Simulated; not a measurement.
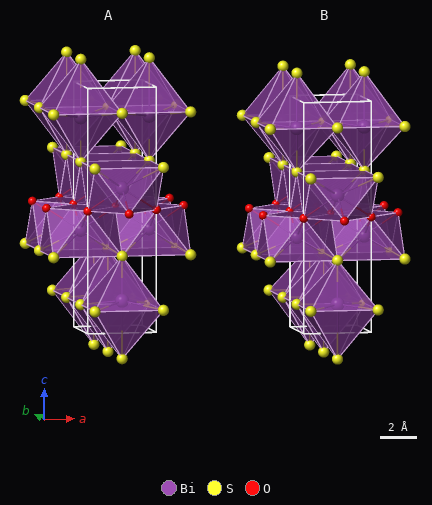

Two geometries of solid Bi₂S₂O (set up in P4/nmm): one is the relaxed structure, the other was perturbed away from it. Style: polyhedral. Shown: the cell of the calculation, repeated 1 × 2 × 1 with one cell outlined, slightly off an axis.

Level of theory: DFT PBEsol, scalar-relativistic, plane waves, PAW. Set-up: plane-wave cutoff 420 eV; k-point mesh 8 × 8 × 2; occupations gaussian; smearing width 0.02 eV; no spin polarisation.

### Which one is perturbed?

Structure B is the perturbed one. The volume is changed by −9.0 %. The cell's shape and the atoms are relaxed at that volume. Cell: a = b 3.934 → 3.866 Å (−1.7 %), c 13.864 → 13.060 Å (−5.8 %). Volume −9.0 %. The largest moves relative to the cell, 0.11 Å, are those of S atoms. Largest moves by element: S 0.11 Å, Bi 0.09 Å. O stays in place. Among the bonded contacts that change: Bi–S 3.276 → 3.103 Å, Bi–S 3.083 → 2.972 Å, Bi–S 2.808 → 2.739 Å, Bi–S 2.513 → 2.467 Å. The space group stays P4/nmm (No. 129). The energy rises by 41.2 meV per atom. Pressure: 0.0 GPa before, 7.4 GPa after.

Wall times with 10 atoms in the input: PBEsol single point, 39 s on 2 threads of AMD EPYC 9R45 (Zen 5); PBEsol fixed-volume relaxation, 70 s on 2 threads of Arm Neoverse V2. The times give a sense of scale, and aren't a controlled comparison. The hosts were shared with other jobs. The program was a development build.
